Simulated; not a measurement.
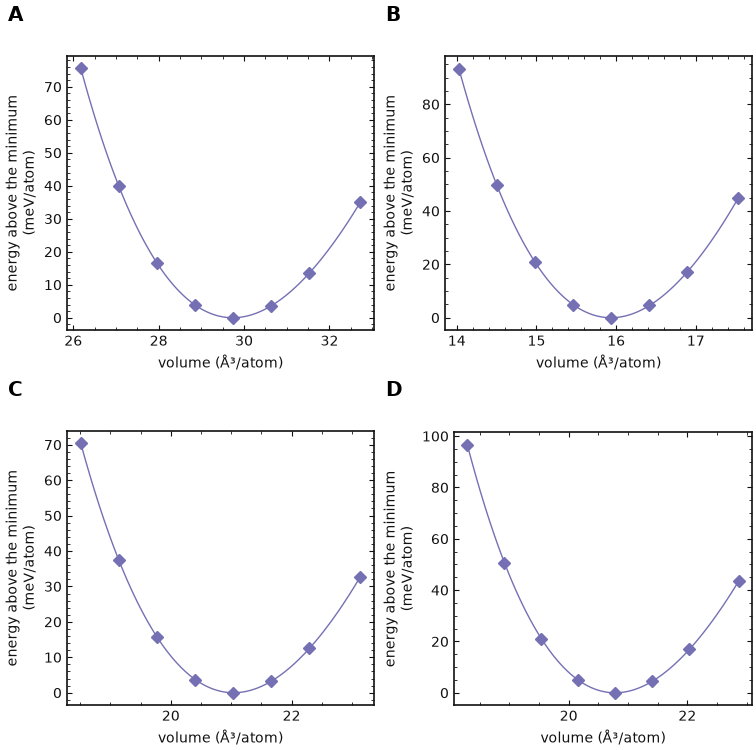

Each panel shows the energy above the minimum against volume for one of these solids: Ca₃SiO, Imma (No. 74); CdSe, F-43m (No. 216); SrPd₂, Fd-3m (No. 227); TiAl₃, I4/mmm (No. 139).

Computed with an electronic-structure code: third-order Birch-Murnaghan fit to density functional energies at scaled volumes of the given relaxed cell, shape and atoms relaxed at each volume (as far as symmetry leaves them free); energies count from the fitted minimum; plane waves with PAW datasets, Γ-centred k mesh. Level: PBE, no spin polarisation.

**Which panel belongs to which solid?**

A is CdSe (energy above the minimum from 0.0 meV/atom to 75.6 meV/atom, V0 29.73 Å³/atom, B0 44.7 GPa); B is TiAl₃ (energy above the minimum from 0.0 meV/atom to 93.4 meV/atom, V0 15.93 Å³/atom, B0 106 GPa); C is Ca₃SiO (energy above the minimum from 0.0 meV/atom to 70.4 meV/atom, V0 21.04 Å³/atom, B0 59.2 GPa); D is SrPd₂ (energy above the minimum from 0.0 meV/atom to 96.6 meV/atom, V0 20.78 Å³/atom, B0 80.6 GPa).

For Ca₃SiO, limits of the calculation: a crossing between the sampled k points may be missed; the gap is small or closes, and spin-orbit coupling could change it.

For CdSe, limits of the calculation: a crossing between the sampled k points may be missed.

Timing: 32 of the runs behind this (inputs of 2 to 10 atoms) took 3.5 s to 3.4 min of wall time each (median 39 s), on 1 to 2 threads of Arm Neoverse V1 or Arm Neoverse V2. The hosts were shared, and the program was a development build.
